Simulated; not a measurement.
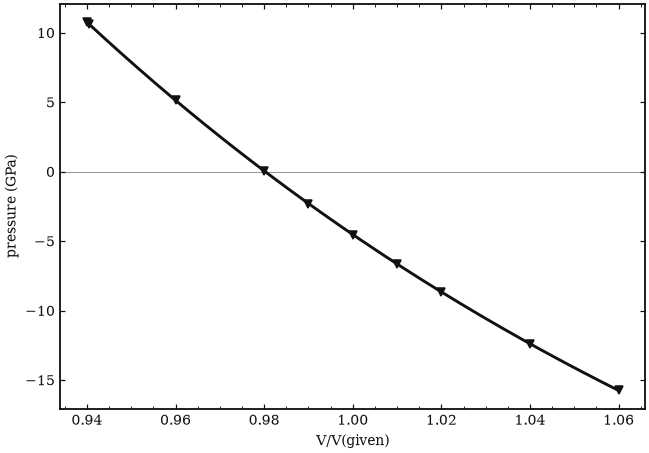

The plot gives the computed pressure against V/V(given).

How it was computed, with an electronic-structure code: periodic Kohn-Sham DFT of a crystal at fixed atoms, scaled to the stated factor times the given cell; pressure positive in compression, energy less spherical unpolarised free atoms. Level: PBEsol.

### For which of these solids was it computed?
A. AlAs, F-43m (No. 216), 22.7 Å³/atom
B. Cd, P6_3/mmc (No. 194), 21.6 Å³/atom
C. ZrC, Fm-3m (No. 225), 13.0 Å³/atom

C, ZrC: pressure from −15.8 GPa to 10.8 GPa. The others give: AlAs, pressure from −2.149 GPa to 5.787 GPa; Cd, pressure from −3.973 GPa to −1.950 GPa.

For AlAs, limits of the calculation: PAW files made with PBE.

For Cd, limits of the calculation: PAW files made with PBE; field gradient without spin-orbit coupling on heavy atoms; no gap: field gradients move with the k mesh; the volumes run don't bracket the minimum of the energy, so any equilibrium value is extrapolated; shape and atomic fractions are frozen while scaling, which makes layered, chain and framework solids too stiff.

Timing: 18 timed runs behind this (inputs of 2 atoms) needed 2.4 to 7.6 s of wall time each (median 4.7 s), on one thread of various Arm Neoverse and Intel Xeon processors. The hosts were shared, and the program was a development build.
